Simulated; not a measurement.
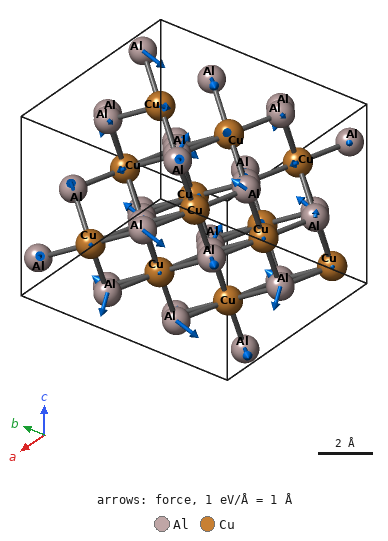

Starting geometry of a defect cell of composition Al11Cu6 (coarse preliminary run) with the computed forces as blue arrows. Style: ball-and-stick. Shown: the conventional cell (2 times the calculation's cell) (origin shifted), from a free direction. Lengths and directions refer to the drawn axes.

Case: Al vacancy (site c), charge +0, atoms relaxed at the host's cell.

All numbers below come from an electronic-structure code, DFT PBE, scalar-relativistic, plane waves, PAW.

Input file:
```yaml
crystal:
  lattice:
    - [4.0892560504, 0.0, 5.7824626538]
    - [-4.0892560504, 0.0, 5.7824626538]
    - [2.0446280252, -6.1338840756, 2.8912313269]
  atoms:
    - { symbol: Al, position: [0.4583333333, 0.625, 0.3333333333] }
    - { symbol: Al, position: [0.625, 0.125, 1.0] }
    - { symbol: Al, position: [0.9583333333, 0.125, 0.3333333333] }
    - { symbol: Al, position: [0.7916666667, 0.625, 0.6666666667] }
    - { symbol: Al, position: [0.125, 0.625, 0.0] }
    - { symbol: Al, position: [0.375, 0.875, 0.0] }
    - { symbol: Al, position: [0.5416666667, 0.375, 0.6666666667] }
    - { symbol: Al, position: [0.7083333333, 0.875, 0.3333333333] }
    - { symbol: Al, position: [0.0416666667, 0.875, 0.6666666667] }
    - { symbol: Al, position: [0.875, 0.375, 0.0] }
    - { symbol: Al, position: [0.2083333333, 0.375, 0.3333333333] }
    - { symbol: Cu, position: [0.4166666667, 0.75, 0.6666666667] }
    - { symbol: Cu, position: [0.5833333333, 0.25, 0.3333333333] }
    - { symbol: Cu, position: [0.75, 0.75, 0.0] }
    - { symbol: Cu, position: [0.0833333333, 0.75, 0.3333333333] }
    - { symbol: Cu, position: [0.9166666667, 0.25, 0.6666666667] }
    - { symbol: Cu, position: [0.25, 0.25, 1.0] }
basis:
  ecutwfc: 420
  xc_grid: 2
kpoints:
  mp_grid: { grid: [1, 1, 1], shift: [0.0, 0.0, 0.0] }
hamiltonian:
  xc: pbe
scf:
  occupations: { method: gaussian, width: 0.1 }
output:
  forces: true
  stress: false
  eigenvalues: true
relax:
  adjacent_minimum: "off"
  f_tol: 0.025
  max_steps: 45
```

Run as
```bash
dft run input.yaml --threads 4 --pin off --max-ram 10240MiB --backend cpu --events-out ev --progress --plain --runs-dir out
```

> Is this structure relaxed? If not, where do the atoms go?

It isn't relaxed: the largest force vector, on Al atoms, is 1.08 eV/Å. The final displacements follow the starting forces only in part (cosine between the two patterns 0.64). The energy falls by 0.576 eV per cell of the calculation in 6 accepted moves (8 points after the start). The largest force component goes from 0.95 to 0.019 eV/Å. The line search rejected the trial step at point 4 of the run, counted from 0. 1 step only repeated the SCF at the same geometry. The largest move is that of Al7, 0.42 Å along [−3 0 2]. Largest moves by element: Al 0.42 Å, Cu 0.16 Å. The cell doesn't change. Some distances before and after: Al7–Cu16 2.504 → 2.757 Å, Al6–Cu14 2.504 → 2.684 Å, Al7–Cu13 2.504 → 2.370 Å, Al6–Cu15 2.504 → 2.609 Å. Bond angles that change, for instance: Cu13–Al7–Cu17 109.5° → 130.7°, Cu12–Al8–Cu13 109.5° → 124.8°, Cu12–Al7–Cu16 109.5° → 94.2°. Cost: 16 s on 4 threads of Intel(R) Xeon(R) Platinum 8259CL CPU @ 2.50GHz (Skylake/Cascade Lake), with other jobs on the host, peak memory 0.5 GiB.

Limits of the set-up: the k-point mesh may be coarse for a cell with partly filled bands; the periodic images lie only 7.1 Å apart, so the values are limited by the cell's size.
